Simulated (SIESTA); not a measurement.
# Mn: 7 runs along one coordinate

System: Mn (P6₃/mmc, 2 atoms in the cell).
Method: Kohn-Sham DFT of a periodic cell, PBEsol, PseudoDojo 0.4 standard, converted to PSML, spin-polarised (SIESTA 5.4.2).

The 7 runs differ only in the geometry, by an even scaling of the cell at fixed fractional positions. The structure derives from a Materials Project entry.

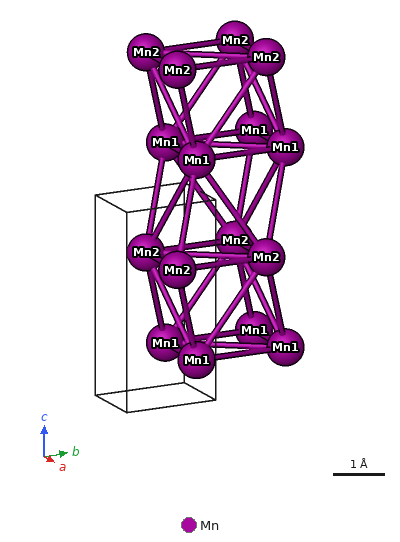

Figure 1. The structure of run 4 (ball-and-stick view of the cell of the calculation, repeated 2 × 2 × 2, seen slightly off an axis; atoms are numbered from 1 in the order of the input). An atom can appear more than once, as a periodic image.

### Input of run 4
```
SystemName                      Mn
SystemLabel                     Mn
NumberOfSpecies                 1
NumberOfAtoms                   2
%block ChemicalSpeciesLabel
  1  25 Mn
%endblock ChemicalSpeciesLabel

LatticeConstant                 1.0 Ang
%block LatticeVectors
     2.4836457705     0.0000000000     0.0000000000
    -1.2418228853     2.1509003313     0.0000000000
     0.0000000000     0.0000000000     4.0261950000
%endblock LatticeVectors
AtomicCoordinatesFormat         Fractional
%block AtomicCoordinatesAndAtomicSpecies
     0.3333333333     0.6666666667     0.2500000000  1  Mn
     0.6666666667     0.3333333333     0.7500000000  1  Mn
%endblock AtomicCoordinatesAndAtomicSpecies

%block kgrid.MonkhorstPack
    9   0   0  0.0
    0   9   0  0.0
    0   0   5  0.0
%endblock kgrid.MonkhorstPack
XC.Functional                   GGA
XC.Authors                      PBEsol
PAO.BasisSize                   DZP
PAO.EnergyShift                 0.003 Ry
Mesh.Cutoff                     800 Ry
Spin                            polarized
%block DM.InitSpin
    1   4.000
    2   4.000
%endblock DM.InitSpin
OccupationFunction              FD
ElectronicTemperature           0.05 eV
MaxSCFIterations                200
SCF.MustConverge                false
SCF.Mixer.Method                Pulay
SCF.Mixer.Weight                0.1
SCF.Mixer.History               10
SCF.DM.Tolerance                5.0e-05
SCF.H.Tolerance                 1.0e-03 eV
WriteForces                     true
Charge.Mulliken                 end
%block PAO.Basis
  Mn 5
  n=3 0 2
    2.738 0.000
  n=4 0 2
    7.595 0.000
  n=3 1 2
    3.070 0.000
  n=4 1 1
    7.595
  n=3 2 2
    5.098 0.000
%endblock PAO.Basis
```

Command:
```bash
siesta Mn.fdf > Mn.out 2>&1
```

Run 5 differs from it as follows:
```diff
-     2.4836457705     0.0000000000     0.0000000000
-    -1.2418228853     2.1509003313     0.0000000000
-     0.0000000000     0.0000000000     4.0261950000
+     2.5000942351     0.0000000000     0.0000000000
+    -1.2500471176     2.1651451195     0.0000000000
+     0.0000000000     0.0000000000     4.0528593201
```

### Results, with one run withheld

| run | volume per atom (Å³) | free energy per atom, from the lowest run given (meV) | pressure (GPa) |
| --- | --- | --- | --- |
| 1 | 10.109 | 6.41 | 8.91 |
| 2 | 10.324 | 0.00 | 1.12 |
| 3 | 10.539 | 3.20 | −5.80 |
| 4 | 10.754 | 14.53 | −10.96 |
| 5 | 10.969 | ? | ? |
| 6 | 11.184 | 57.85 | −20.88 |
| 7 | 11.399 | 89.13 | −25.51 |

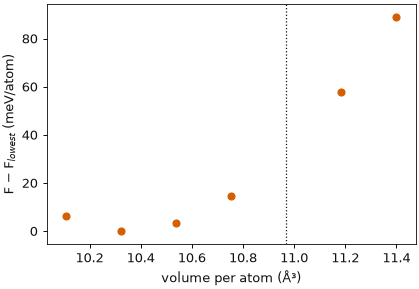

Figure 2. Free energy per atom of the runs given; the dotted line marks run 5.

Estimate the energy of run 5 from the others.

A cubic polynomial in V^(−2/3) (the Birch–Murnaghan form), fitted to the 6 runs given, misses them by at most 0.18 meV per atom. With x = V^(−2/3) − 0.20591 Å⁻², it reads F = 10.98 − 4794.9 x + 5.2452e+05 x² + 4.2436e+05 x³ (meV per atom). At run 5 it gives 32.91 meV per atom, and the run itself gives 32.99. The slope of the fit gives a pressure −dF/dV of −16.36 GPa there, and the run prints −16.35 GPa. The fit has its minimum at 10.358 Å³ per atom, where V d²F/dV² gives 323 GPa. Cell shape and fractional positions are held, so this is the stiffness under even scaling; the relaxed bulk modulus wasn't computed.

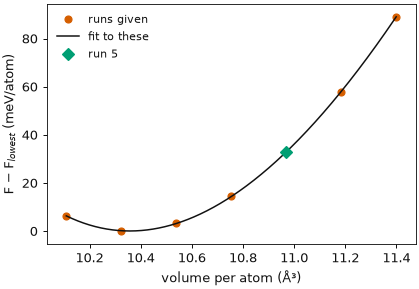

Figure 3. The fit and the withheld run.

### Some lines of the output (run 5)
```
[...]
outcell: Cell volume (Ang**3)        :     21.9384
stepf: Fermi-Dirac step function
siesta: Etot    =     -5916.082541
siesta: FreeEng =     -5916.114173
        iscf     Eharris(eV)        E_KS(eV)     FreeEng(eV)     dDmax    Ef(eV) dHmax(eV)
siesta: E_KS(eV) =            -5919.7692
siesta: E_KS - E_eggbox =     -5919.7692
siesta: Etot    =     -5919.769167
siesta: FreeEng =     -5919.792737
siesta:         Fermi =      -6.480952
siesta: Cell volume =         21.938398 Ang**3
    Orbital volume contribution        =           1.911281 eV
```

Notes: Points of doubt noted for this run: mulliken charges mean little with such far-reaching orbitals. With a small basis of atomic orbitals these values can differ much from converged plane-wave results.

Cost: 7 timed runs behind this (PBEsol single point; inputs of 2 atoms) took 2.4 to 3.4 min of wall time each (median 3.1 min), on one thread of Arm Neoverse V2. Launch command of the longest: `siesta < Mn.fdf > Mn.out 2>&1`. The hosts were shared, so the times are rough.
